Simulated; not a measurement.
**Energy of Au along a shift of atoms along one path**

System: Au (2 atoms in the cell).
Method: DFT PBEsol, scalar-relativistic, plane waves, PAW, no spin polarisation.

The 7 runs differ only in the geometry, by a shift of atoms along one path in a fixed cell. The shift s is measured from run 4: Au2 moves along the Cartesian direction (−0.58, −0.58, 0.58), and Au1 with it in fixed proportion. The structure derives from an entry of the Crystallography Open Database.

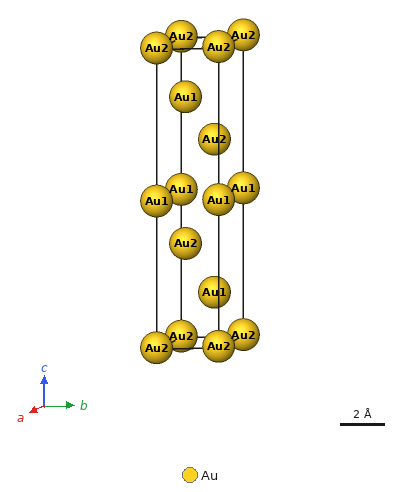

Figure 1. The structure of run 4 (spheres-only view of the cell 3 times as large as that of the calculation, set on its symmetry axes, seen slightly off an axis; atoms are numbered from 1 in the order of the input). An atom can appear more than once, as a periodic image.

### Input of run 4
```yaml
crystal:
  lattice:
    - [0.0, -2.0419343851, -2.0419343851]
    - [-2.0419343851, 0.0, -2.0419343851]
    - [2.0419343851, 2.0419343851, -4.0838687702]
  atoms:
    - { symbol: Au, position: [0.4946984988, 0.4946984988, 0.5159045035] }
    - { symbol: Au, position: [0.0053015012, 0.0053015012, -0.0159045035] }
basis:
  ecutwfc: 420
kpoints:
  mp_grid: { grid: [24, 24, 24] }
hamiltonian:
  xc: pbesol
scf:
  occupations: { method: gaussian, width: 0.15 }
output:
  forces: true
  stress: true
  eigenvalues: true
```

Command:
```bash
dft run input.yaml --threads 2 --pin off --max-ram 5120MiB --backend cpu --events-out ev --progress --plain --runs-dir out
```

Lattice vectors (Å) and fractional positions of run 4:
```
   0.000000   -2.041934   -2.041934
  -2.041934    0.000000   -2.041934
   2.041934    2.041934   -4.083869
Au  0.494698  0.494698  0.515905
Au  0.005302  0.005302 -0.015905
```

Run 6 differs from it as follows:
```diff
-    - { symbol: Au, position: [0.4946984988, 0.4946984988, 0.5159045035] }
-    - { symbol: Au, position: [0.0053015012, 0.0053015012, -0.0159045035] }
+    - { symbol: Au, position: [0.4893969976, 0.4893969976, 0.5318090071] }
+    - { symbol: Au, position: [0.0106030024, 0.0106030024, -0.0318090071] }
```

### Results, with one run withheld

```tsv
run	shift s of Au2 (Å)	free energy per atom, from the lowest run given (meV)	pressure (GPa)	force along the path (eV/Å)
1	−0.2750	384.86	17.59	8.893
2	−0.1750	82.00	4.11	3.627
3	−0.0500	0.00	0.13	−0.843
4	0.0000	42.98	2.24	−2.630
5	0.0500	134.10	6.54	−4.727
6	0.0750	?	?	?
7	0.1000	283.62	13.24	−7.336
```

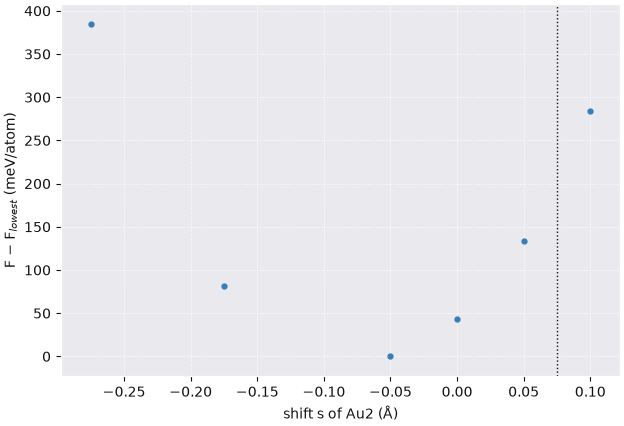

Figure 2. Free energy per atom of the runs given; the dotted line marks run 6.

Estimate the energy of run 6 from the others.

A cubic polynomial in the coordinate, fitted to the 6 runs given, misses them by at most 5.30 meV per atom. With x = s + 0.0583, it reads F = −8.8017 + 342.13 x + 9632.8 x² − 1443.3 x³ (meV per atom). At run 6 it gives 204.55 meV per atom, and the run itself gives 200.72. The slope of the fit gives a force −dF/ds of −5.667 eV/Å along the path (summed over the atoms that move), and the printed forces give −5.956 eV/Å. The fit has its minimum at s = −0.0760 Å. The fit misses that run by 3.83 meV per atom.

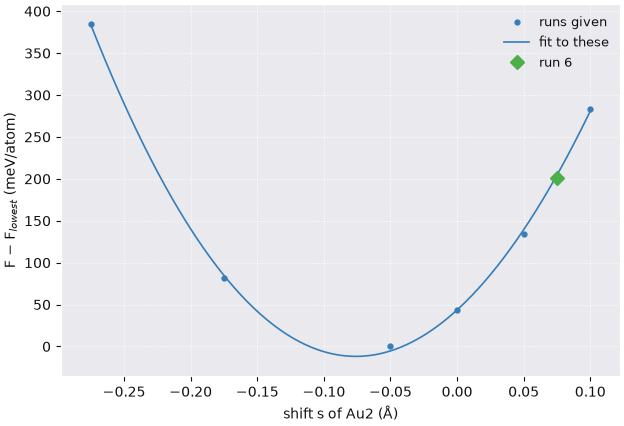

Figure 3. The fit and the withheld run.

### Output, shortened to warnings, some set-up lines, iterations and results (run 6)
```
Basis set: ecut = 420 eV, 663 PW (Γ), exchange–correlation on 40×40×72 points (8 copies of the dense FFT grid, shifted against one another)
Symmetry: 12 space group operations
k-points: 1313 of 13824
Initial density: superposition of atomic densities (neutral atoms: chi_scale 0, normalization atom), corrected by the library's trained network
[...]
SCF iter   1: F=—  HF=-26013.793846 eV  |F-HF|=—  |Δ(HF+E_count)|=         —  Δρ=6.63e-3  dr2=1.37e-2  ethr=1.77e-3  ⟨swp⟩=4.4  Hψ=111819  notcnv=0
SCF iter   2: F=—  HF=-26013.791443 eV  |F-HF|=—  |Δ(HF+E_count)|=   2.40e-3  Δρ=2.98e-3  dr2=2.55e-3  ethr=3.60e-5  ⟨swp⟩=2.1  Hψ=55224  notcnv=0
SCF iter   3: F=—  HF=-26013.790734 eV  |F-HF|=—  |Δ(HF+E_count)|=   7.09e-4  Δρ=6.37e-4  dr2=7.30e-5  ethr=6.72e-6  ⟨swp⟩=2.0  Hψ=41460  notcnv=0
SCF iter   4: F=—  HF=-26013.790747 eV  |F-HF|=—  |Δ(HF+E_count)|=   1.23e-5  Δρ=1.04e-4  dr2=2.08e-6  ethr=1.92e-7  ⟨swp⟩=2.2  Hψ=48329  notcnv=0
SCF iter   5: F=—  HF=-26013.790747 eV  |F-HF|=—  |Δ(HF+E_count)|=   3.71e-7  Δρ=1.95e-5  dr2=1.14e-7  ethr=5.48e-9  ⟨swp⟩=2.5  Hψ=51032  notcnv=0
SCF iter   6: F=-26013.790747 eV  HF=-26013.790747 eV  |F-HF|=6.44e-10  |Δ(HF+E_count)|=   7.92e-9  Δρ=4.10e-6  dr2=4.64e-9  ethr=2.63e-10  ⟨swp⟩=4.5  Hψ=97615  notcnv=0
SCF 1 converged in 6 iterations: F = -26013.790747 eV  dr2 = 4.64e-9
SCF converged after 6 iterations
Free energy (F): -26013.790747 eV
Harris-Foulkes:  -26013.790747 eV  (|F-HF|=6.44e-10)
Internal energy: -26013.785484 eV  (E = F + TS)
E sigma→0 (E₀):  -26013.788116 eV
Entropy (-TS):   -0.005263 eV (-2.632 meV/atom)
Fermi energy:    20.538948 eV
--- Per-component energies (eV) ---
  E_band       = -422.000804
  E_kinetic    = 1211.758883
  E_local      = -3564.669394  (includes V_loc(G=0)·N_el)
  E_nonlocal   = 155.454396
  E_hartree    = 1526.652819
  E_xc         = -453.967908
  E_vxc        = -550.284253  (∫ρ·V_xc dr)
  E_paw        = -19131.746618  (= ΣΔE_a)
  E_vpaw       = -727.570603  (= ΣTr[D̂ρ^β])
  E_aug_tail   = 0.002806  (compensation charges beyond the density's cutoff)
  E_ewald      = -5757.889426
  E_core_change = 0.618958  (= ΣΔE_core)
  E_smearing   = -0.005263  (= −TS)
  E_closure    = 0.000000  (closes the sum)
  Σ components = -26013.790747   (vs F -26013.790747, Δ=0.00e0)
--- Forces (eV/Å), atoms counted from 1 ---
  atom   1  Au    -1.71921532    -1.71921532     1.71921532
  atom   2  Au     1.71921532     1.71921532    -1.71921532
  max |Σ_I F_I| component: 2.22e-16 eV/Å
--- Stress (GPa, compression-positive) ---
        9.576420       1.968115      -1.968115
        1.968115       9.576420      -1.968115
       -1.968115      -1.968115       9.576420
  P = ⅓ Tr σ = 9.5764 GPa (95.764 kbar)
```

Notes: Spin–orbit coupling is left out, which matters for Au.

Time and hardware: 7 timed runs behind this (PBEsol single point; inputs of 2 atoms) took 40 to 49 s of wall time each (median 47 s), on 2 threads of AMD EPYC (Zen 3). The hosts were shared, and the program was a development build.
